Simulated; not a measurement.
# Run report: Ge16H3CF, geometry relaxation (part 1 of 5)

Ge16H3CF (slab, 21 atoms in the cell), computed with DFT PBE+D3(BJ), scalar-relativistic, plane waves, PAW, no spin polarisation.

The structure derives from an entry of the Crystallography Open Database. The input holds or restrains some coordinates. It belongs to a series of runs on one base structure; here: 1 CH3F a cell, tilted, over a hollow Ge-Ge-Ge site. Figures and captions count atoms from 1; the log counts them from 0 in places.

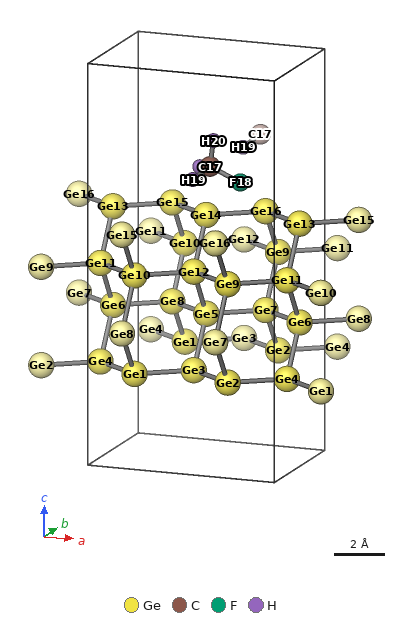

**Figure 1.** The structure as given in the input (ball-and-stick view of the cell of the calculation, with the vacuum cut short, seen slightly off an axis; neighbours outside the cell are drawn fainter; atoms are numbered from 1 in the order of the input). An atom can appear more than once, as a periodic image.

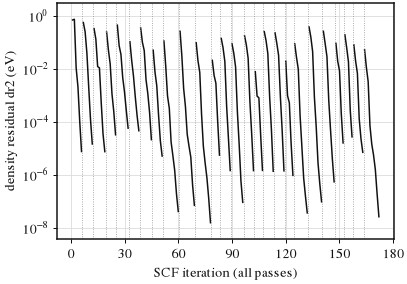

**Figure 2.** Convergence of the self-consistent field: density residual dr2 against the SCF iteration. The dotted lines part the SCF passes of the relaxation: geometry steps, rejected trials and re-solves on a re-selected basis. The 26 passes take 5 to 9 iterations each, 172 in all.

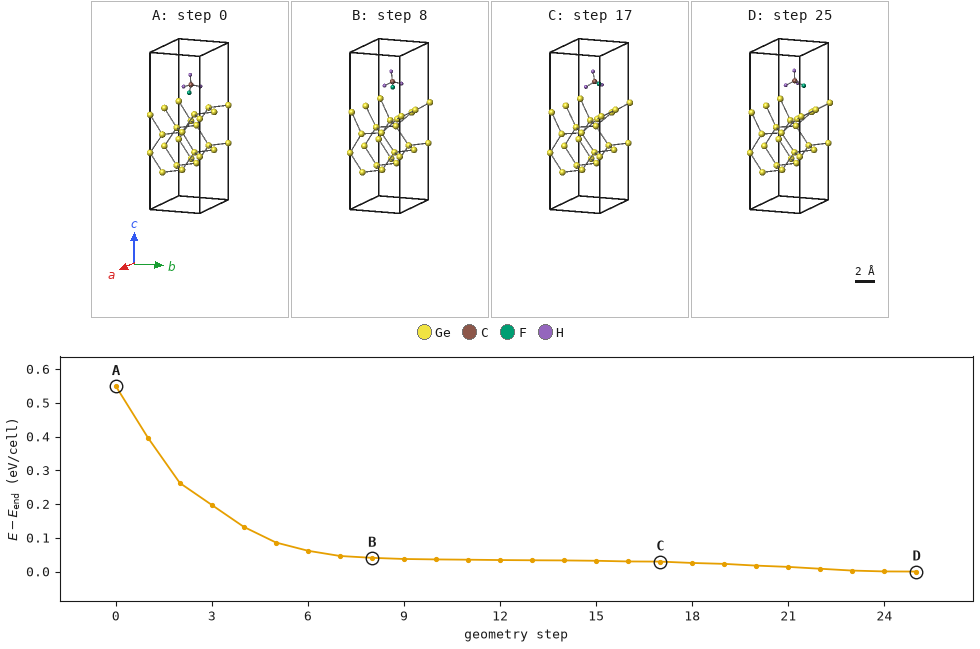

**Figure 3.** Frames of the restrained relaxation (ball-and-stick view of the cell of the calculation, with the vacuum cut short (origin shifted), seen slightly off an axis) above the curves, on which the letters mark them (the first geometry is step 0 here and step 1 in the log).

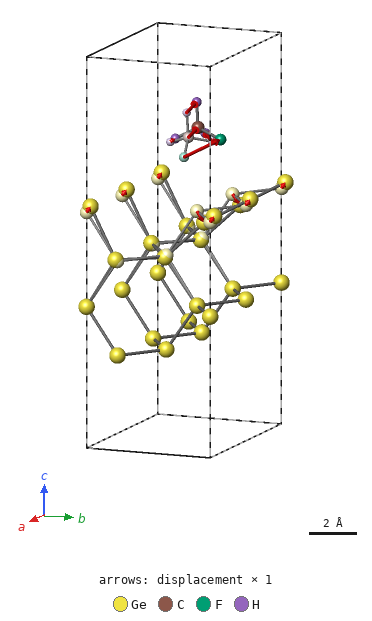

**Figure 4.** Start (faint) and end (solid) with the displacements as red arrows, at true length (ball-and-stick view of the cell of the calculation, with the vacuum cut short (origin shifted), seen slightly off an axis). The atom that moves furthest is F18 (2.09 Å). By element the largest moves are F 2.09 Å, H 1.64 Å, C 1.15 Å, Ge 0.58 Å. The lattice vectors keep their values. Distances before and after: Ge10–Ge15 2.468 → 2.520 Å, Ge5–Ge12 2.519 → 2.489 Å, C17–F18 1.382 → 1.409 Å, Ge11–Ge13 2.468 → 2.445 Å. Among the angles that change: Ge9–Ge16–Ge14 109.3° → 88.4°, Ge9–Ge16–Ge13 109.3° → 88.7°, Ge11–Ge13–Ge16 109.3° → 126.3°. Over 25 geometry steps the energy falls by 0.549 eV per cell of the calculation. The largest force component left free by the constraints goes from 0.78 to 0.04 eV/Å. (Atoms are counted from 1 in the order of the input.)

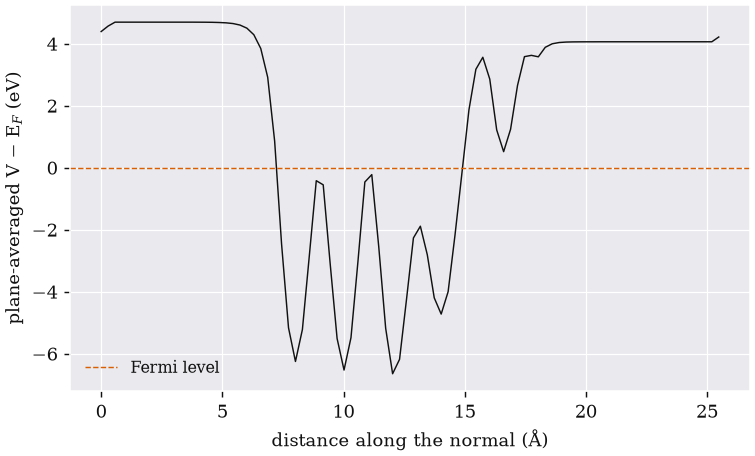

**Figure 5.** Plane average of the electrostatic potential energy of an electron across the cell, from the Fermi level. The vacuum level lies 4.06 eV above the Fermi level on the upper side and 4.70 eV on the lower.

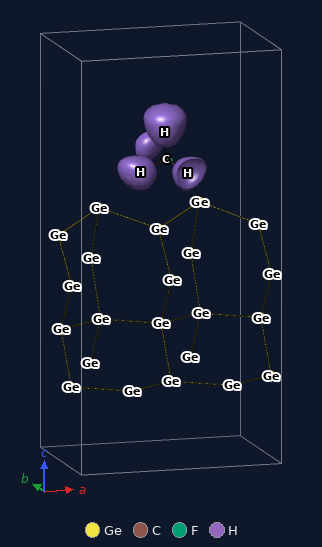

**Figure 6.** Isosurface of the electron localisation function at 0.9 (purple), seen slightly off an axis. Only the valence region is drawn (cores and ρ < 0.01 e/Å³ removed). Sticks mark near contacts. Along the contacts the grid gives the following. C–F (1.41 Å): the ELF peaks at about 0.80 between the atoms, which marks a polar covalent bond. The plotted fields are those of the smooth pseudo-waves, so they aren't physical inside the PAW spheres.

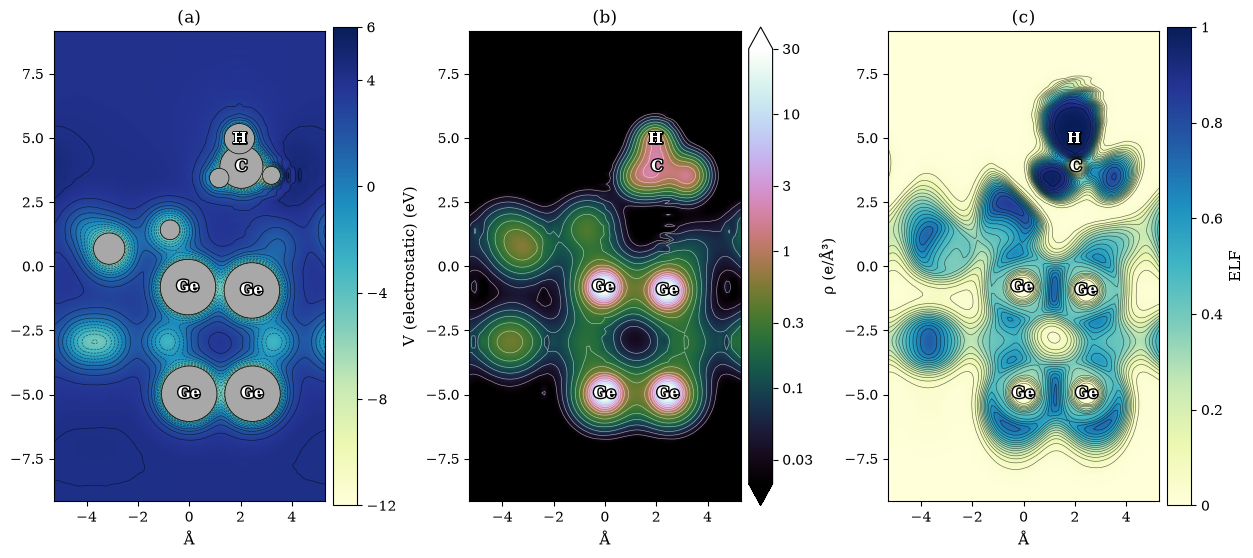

**Figure 7.** (a) electrostatic potential (local pseudopotential plus Hartree) felt by an electron; (b) valence electron density; (c) ELF on the (11̄0) plane of the calculation cell, a cut from vacuum to vacuum. Grey discs, where drawn, cover atomic cores. C–H (1.10 Å): the density is about 2 e/Å³ at the midpoint; the ELF climbs to about 1 towards the hydrogen (a covalent bond by its length). Ge–Ge (2.47 Å): ρ is about 0.48 e/Å³ halfway; the ELF peaks at about 0.70 between the atoms. Ge–Ge (2.47 Å): ρ is about 0.48 e/Å³ halfway; the ELF peaks at about 0.70 between the atoms. The density dies away to nearly zero in the vacuum.

The input and output of the run follow.

### Input file
```yaml
crystal:
  lattice:
    - [8.0601468051, 0.0, 0.0]
    - [0.0, 5.6993844632, 0.0]
    - [0.0, 0.0, 25.7674101038]
  atoms:
    - { symbol: Ge, position: [0.25, 0.0, 0.3104696967] }
    - { symbol: Ge, position: [0.75, 0.0, 0.3104696967] }
    - { symbol: Ge, position: [0.5, 0.25, 0.3104696967] }
    - { symbol: Ge, position: [0.0, 0.25, 0.3104696967] }
    - { symbol: Ge, position: [0.5, 0.5, 0.3886706759] }
    - { symbol: Ge, position: [0.0, 0.5, 0.3886706759] }
    - { symbol: Ge, position: [0.75, 0.75, 0.3886706759] }
    - { symbol: Ge, position: [0.25, 0.75, 0.3886706759] }
    - { symbol: Ge, position: [0.75, -0.0021244946, 0.4696090005] }
    - { symbol: Ge, position: [0.25, -0.0021244946, 0.4696090005] }
    - { symbol: Ge, position: [0.0, 0.2521244946, 0.4696090005] }
    - { symbol: Ge, position: [0.5, 0.2521244946, 0.4696090005] }
    - { symbol: Ge, position: [0.0, 0.4985261277, 0.548355172] }
    - { symbol: Ge, position: [0.5, 0.4985261277, 0.548355172] }
    - { symbol: Ge, position: [0.25, 0.7514738723, 0.548355172] }
    - { symbol: Ge, position: [0.75, 0.7514738723, 0.548355172] }
    - { symbol: C, position: [0.6011558914, 0.1996145796, 0.6451169338] }
    - { symbol: F, position: [0.75, 0.2495087092, 0.6209274636] }
    - { symbol: H, position: [0.5553393516, 0.0261701944, 0.6318365926] }
    - { symbol: H, position: [0.6197939016, 0.195854545, 0.6877677084] }
    - { symbol: H, position: [0.5088162902, 0.3367936917, 0.6351702609] }
basis:
  ecutwfc: 420
kpoints:
  mp_grid: { grid: [3, 4, 1] }
hamiltonian:
  xc: pbe
  dispersion: d3bj
scf:
  occupations: { method: gaussian, width: 0.1 }
output:
  forces: true
  eigenvalues: true
  write_density: true
  write_potential: true
  elf: true
  volumetric_format: npy
relax:
  adjacent_minimum: "off"
  f_tol: 0.04
  max_steps: 100
  constraints: [{ sites: [0, 1, 2, 3, 4, 5, 6, 7] }]
efield:
  axis: 3
  dipole_correction: true
  ramp_width: 0.04
```

Command:
```bash
dft run input.yaml --threads 4 --pin off --max-ram 10240MiB --backend cpu --events-out ev --progress --plain --runs-dir out
```

### The program's output
```
Engine: dft, x86_64-unknown-linux-gnu
Pseudopotentials: kind: paw
Pseudopotential: Ge, paw, valence charge 14, recommended cutoff 420 eV (normal), Ge.paw
Pseudopotential: C, paw, valence charge 4, recommended cutoff 420 eV (normal), C.paw
Pseudopotential: F, paw, valence charge 7, recommended cutoff 420 eV (normal), F.paw
Pseudopotential: H, paw, valence charge 1, recommended cutoff 420 eV (normal), H.paw
Functional definition: PBE
  parameter kappa = 0.804
  parameter beta = 0.06672455060314922
  exchange = pbe_x(kappa = kappa, mu = beta*pi^2/3)
  correlation = pbe_c(beta = beta)
Crystal: 21 atoms, lattice volume = 1183.700 Å³
Basis set: ecut = 420 eV, 23243 PW (Γ), exchange–correlation on 108×80×360 points (8 copies of the dense FFT grid, shifted against one another)
Bands: 143, of which v1, the nominal top of the filled ones, is band 119 counted from 1 (118 counted from 0)
Symmetry: 1 space group operations
Space group: P1 (ITA 1), of the structure as read, at distance tolerance 1.1e-4 Å
k-points: 7 of 12 (time reversal used)
Non-local potential: Ge, projectors of the file, l = 0: 2, l = 1: 2, l = 2: 3, l = 3: 1
Non-local potential: C, projectors of the file, l = 0: 2, l = 1: 2, l = 2: 1
Non-local potential: F, projectors of the file, l = 0: 2, l = 1: 2, l = 2: 1
Non-local potential: H, projectors of the file, l = 0: 2, l = 1: 1
PAW form: soft (Blöchl's): semilocal exchange-correlation on the pseudo side does not see the compensation charge
PAW one-centre angular grid: Ge, 590 points (default); XC on 64 Gauss nodes
PAW one-centre angular grid: C, 110 points (default); XC on 64 Gauss nodes
PAW one-centre angular grid: F, 110 points (default); XC on 64 Gauss nodes
PAW one-centre angular grid: H, 110 points (default); XC on 64 Gauss nodes
Initial density: superposition of atomic densities (neutral atoms: chi_scale 0, normalization atom), corrected by the library's trained network
Initial wavefunctions: pseudopotential atomic-orbital guess
Functional: x = pbe(κ = 0.804, μ = 0.2195149727645171), c = pbe(β = 0.06672455060314922)
SCF iter   1: F=—  HF=-69823.689498 eV  |F-HF|=—  |Δ(HF+E_count)|=         —  Δρ=2.55e-3  dr2=7.08e-1  ethr=1.77e-3  p=0.148 e·Å  D=2.26e-2 V/Å  ΔV_dip=-0.58 eV  dr2_dipole=2.09e-1  V_vac-E_F(+/−)=4.06/4.65 eV  ⟨swp⟩=6.0  Hψ=4259  notcnv=0  defer=33
efield: sawtooth ramp at fractional position 0.9791 (placed from the atoms, in the widest stretch of the axis that holds none; the zero of the levels goes with the place), width 0.0400; the density the first Hamiltonian is built on has a dipole p = 0.148 e·Å; the dipole correction subtracts the counter field D = 2.26e-2 V/Å, which shifts the + side's vacuum level by -0.58 eV against the − side's; the planar-averaged density in the ramp window peaks in size at 3.3e-5 e/Å³
preconditioner: auto → LDOS  [metal: Δε(μ)=0.063 eV  Ē_g=21.337 eV  σ=0.100 eV  W_gap=0.32  n_scr=178 (ndim 8)  ℏωp=16.7 eV  f_vac=0.605  D(μ)=6.68/eV (n_scr^D=18)  β→1.0]
SCF iter   2: F=—  HF=-69823.692308 eV  |F-HF|=—  |Δ(HF+E_count)|=   2.81e-3  Δρ=2.64e-3  dr2=7.51e-1  ethr=2.97e-4  p=0.181 e·Å  D=2.77e-2 V/Å  ΔV_dip=-0.71 eV  dr2_dipole=2.55e-1  V_vac-E_F(+/−)=3.81/4.53 eV  ⟨swp⟩=2.3  Hψ=1426  notcnv=0  defer=100
SCF iter   3: F=—  HF=-69823.659466 eV  |F-HF|=—  |Δ(HF+E_count)|=   3.28e-2  Δρ=7.14e-4  dr2=1.10e-2  ethr=2.97e-4  p=0.185 e·Å  D=2.82e-2 V/Å  ΔV_dip=-0.73 eV  dr2_dipole=2.19e-3  V_vac-E_F(+/−)=3.86/4.58 eV  ⟨swp⟩=2.0  Hψ=1626  notcnv=0  defer=100
SCF iter   4: F=—  HF=-69823.659703 eV  |F-HF|=—  |Δ(HF+E_count)|=   2.37e-4  Δρ=4.90e-4  dr2=2.13e-3  ethr=4.63e-6  p=0.187 e·Å  D=2.86e-2 V/Å  ΔV_dip=-0.74 eV  dr2_dipole=1.38e-4  V_vac-E_F(+/−)=3.84/4.58 eV  ⟨swp⟩=2.0  Hψ=1984  notcnv=0  defer=81
SCF iter   5: F=—  HF=-69823.659335 eV  |F-HF|=—  |Δ(HF+E_count)|=   3.68e-4  Δρ=8.24e-5  dr2=1.05e-4  ethr=8.95e-7  p=0.187 e·Å  D=2.85e-2 V/Å  ΔV_dip=-0.74 eV  dr2_dipole=5.62e-6  V_vac-E_F(+/−)=3.84/4.57 eV  ⟨swp⟩=2.9  Hψ=1642  notcnv=0  defer=81
SCF iter   6: F=-69823.659404 eV  HF=-69823.659398 eV  |F-HF|=5.52e-6  |Δ(HF+E_count)|=   6.35e-5  Δρ=1.93e-5  dr2=7.70e-6  ethr=1.68e-8  p=0.186 e·Å  D=2.84e-2 V/Å  ΔV_dip=-0.73 eV  dr2_dipole=4.02e-7  V_vac-E_F(+/−)=3.84/4.57 eV  ⟨swp⟩=18.0  Hψ=9135  notcnv=0
SCF 1 converged in 6 iterations: F = -69823.659404 eV  dr2 = 7.70e-6
  greatest PAW one-centre occupation: 0.998 electrons in one spin orbital (limit 2), on the Ge atom at site 12 (counted from 0), in its partial waves of l = 2
relax step   1: F+E_penalty+E_count = -69823.65940368 eV  Δ(F+E_penalty+E_count) = +0.000e0 eV  max|allowed force component| = 7.797e-1 eV/Å  Δτ_max = 0.0000 Å  (6 SCF iters, dr2 threshold 4.00e-5 eV, accepted)
Initial density: handed on by an earlier stage of this run
Initial wavefunctions: those handed on with the density
iter 1 solved again at ethr=2.39e-4 eV; its pass at ethr=3.10e-3 eV (dr2=5.69e-1 eV) is discarded
SCF iter   1: F=—  HF=-69823.886072 eV  |F-HF|=—  |Δ(HF+E_count)|=         —  Δρ=1.16e-2  dr2=5.67e-1  ethr=2.39e-4  p=0.186 e·Å  D=2.84e-2 V/Å  ΔV_dip=-0.73 eV  dr2_dipole=2.82e-3  V_vac-E_F(+/−)=3.85/4.59 eV  ⟨swp⟩=1.0  Hψ=4029  notcnv=0  defer=45
efield: sawtooth ramp at fractional position 0.9791 (handed on by an earlier solve), width 0.0400; the density the first Hamiltonian is built on has a dipole p = 0.186 e·Å; the dipole correction subtracts the counter field D = 2.84e-2 V/Å, which shifts the + side's vacuum level by -0.73 eV against the − side's; the planar-averaged density in the ramp window peaks in size at 1.4e-5 e/Å³
preconditioner: auto → LDOS  [metal: Δε(μ)=0.075 eV  Ē_g=21.337 eV  σ=0.100 eV  W_gap=0.38  n_scr=178 (ndim 8)  ℏωp=16.7 eV  f_vac=0.603  D(μ)=7.65/eV (n_scr^D=22)  β→1.0]
SCF iter   2: F=—  HF=-69823.874958 eV  |F-HF|=—  |Δ(HF+E_count)|=   1.11e-2  Δρ=4.17e-3  dr2=2.56e-1  ethr=2.38e-4  p=0.117 e·Å  D=1.79e-2 V/Å  ΔV_dip=-0.46 eV  dr2_dipole=1.61e-2  V_vac-E_F(+/−)=4.13/4.59 eV  ⟨swp⟩=3.0  Hψ=1879  notcnv=0  defer=45
SCF iter   3: F=—  HF=-69823.820736 eV  |F-HF|=—  |Δ(HF+E_count)|=   5.42e-2  Δρ=2.02e-3  dr2=3.95e-2  ethr=1.07e-4  p=0.154 e·Å  D=2.35e-2 V/Å  ΔV_dip=-0.61 eV  dr2_dipole=2.80e-3  V_vac-E_F(+/−)=3.97/4.58 eV  ⟨swp⟩=3.0  Hψ=2044  notcnv=0  defer=86
SCF iter   4: F=—  HF=-69823.811951 eV  |F-HF|=—  |Δ(HF+E_count)|=   8.79e-3  Δρ=4.17e-4  dr2=2.12e-3  ethr=1.66e-5  p=0.160 e·Å  D=2.45e-2 V/Å  ΔV_dip=-0.63 eV  dr2_dipole=1.10e-4  V_vac-E_F(+/−)=3.95/4.58 eV  ⟨swp⟩=3.0  Hψ=1630  notcnv=0  defer=86
SCF iter   5: F=—  HF=-69823.811806 eV  |F-HF|=—  |Δ(HF+E_count)|=   1.45e-4  Δρ=8.69e-5  dr2=1.28e-4  ethr=8.89e-7  p=0.159 e·Å  D=2.42e-2 V/Å  ΔV_dip=-0.62 eV  dr2_dipole=1.70e-5  V_vac-E_F(+/−)=3.96/4.58 eV  ⟨swp⟩=3.0  Hψ=1880  notcnv=0  defer=87
SCF iter   6: F=-69823.811829 eV  HF=-69823.811829 eV  |F-HF|=2.28e-7  |Δ(HF+E_count)|=   2.39e-5  Δρ=2.38e-5  dr2=1.48e-5  ethr=1.60e-8  p=0.158 e·Å  D=2.42e-2 V/Å  ΔV_dip=-0.62 eV  dr2_dipole=4.94e-7  V_vac-E_F(+/−)=3.96/4.58 eV  ⟨swp⟩=16.9  Hψ=9338  notcnv=0
SCF 2 converged in 6 iterations: F = -69823.811829 eV  dr2 = 1.48e-5
relax step   2: F+E_penalty+E_count = -69823.81182924 eV  Δ(F+E_penalty+E_count) = -1.524e-1 eV  max|allowed force component| = 4.710e-1 eV/Å  Δτ_max = 0.1997 Å  (6 SCF iters, dr2 threshold 3.80e-5 eV, accepted)
[... from here on the SCF iterations and repeated set-up lines of each step are left out, up to the last step ...]
SCF 3 converged in 7 iterations: F = -69823.946439 eV  dr2 = 7.59e-6
relax step   3: F+E_penalty+E_count = -69823.94643908 eV  Δ(F+E_penalty+E_count) = -1.346e-1 eV  max|allowed force component| = 4.475e-1 eV/Å  Δτ_max = 0.2000 Å  (7 SCF iters, dr2 threshold 1.39e-5 eV, accepted)
SCF 4 converged in 6 iterations: F = -69824.011582 eV  dr2 = 3.28e-5
relax step   4: F+E_penalty+E_count = -69824.01158246 eV  Δ(F+E_penalty+E_count) = -6.514e-2 eV  max|allowed force component| = 4.216e-1 eV/Å  Δτ_max = 0.1714 Å  (6 SCF iters, dr2 threshold 7.31e-5 eV, accepted)
SCF 5 converged in 7 iterations: F = -69824.076543 eV  dr2 = 5.84e-5
relax step   5: F+E_penalty+E_count = -69824.07654279 eV  Δ(F+E_penalty+E_count) = -6.496e-2 eV  max|allowed force component| = 3.100e-1 eV/Å  Δτ_max = 0.1939 Å  (7 SCF iters, dr2 threshold 1.00e-4 eV, accepted)
SCF 6 converged in 6 iterations: F = -69824.122749 eV  dr2 = 4.66e-5
relax step   6: F+E_penalty+E_count = -69824.12274910 eV  Δ(F+E_penalty+E_count) = -4.621e-2 eV  max|allowed force component| = 2.666e-1 eV/Å  Δτ_max = 0.1237 Å  (6 SCF iters, dr2 threshold 5.20e-5 eV, accepted)
SCF 7 converged in 7 iterations: F = -69824.147161 eV  dr2 = 2.15e-5
relax step   7: F+E_penalty+E_count = -69824.14716123 eV  Δ(F+E_penalty+E_count) = -2.441e-2 eV  max|allowed force component| = 1.921e-1 eV/Å  Δτ_max = 0.2000 Å  (7 SCF iters, dr2 threshold 3.84e-5 eV, accepted)
SCF 8 converged in 6 iterations: F = -69824.162637 eV  dr2 = 5.19e-6
relax step   8: F+E_penalty+E_count = -69824.16263736 eV  Δ(F+E_penalty+E_count) = -1.548e-2 eV  max|allowed force component| = 5.648e-2 eV/Å  Δτ_max = 0.0665 Å  (6 SCF iters, dr2 threshold 1.92e-5 eV, accepted)
SCF 9 converged in 9 iterations: F = -69824.168134 eV  dr2 = 4.21e-8
relax step   9: F+E_penalty+E_count = -69824.16813418 eV  Δ(F+E_penalty+E_count) = -5.497e-3 eV  max|allowed force component| = 3.878e-2 eV/Å  Δτ_max = 0.1178 Å  (9 SCF iters, accepted)
SCF 10 converged in 9 iterations: F = -69824.171516 eV  dr2 = 7.12e-8
relax step  10: F+E_penalty+E_count = -69824.17151564 eV  Δ(F+E_penalty+E_count) = -3.381e-3 eV  max|allowed force component| = 5.728e-2 eV/Å  Δτ_max = 0.1674 Å  (9 SCF iters, accepted)
SCF 11 converged in 9 iterations: F = -69824.172823 eV  dr2 = 1.58e-8
relax step  11: F+E_penalty+E_count = -69824.17282274 eV  Δ(F+E_penalty+E_count) = -1.307e-3 eV  max|allowed force component| = 1.233e-1 eV/Å  Δτ_max = 0.1123 Å  (9 SCF iters, accepted)
SCF 12 converged in 5 iterations: F = -69824.173658 eV  dr2 = 5.61e-6
```

Timing: the PBE+D3(BJ) relaxation behind this (21 atoms in its input) took 7.9 min of wall time on 4 threads of Intel Xeon 6975P-C (Granite Rapids), with a peak memory of 3.7 GiB. The host was shared, and the program was a development build.
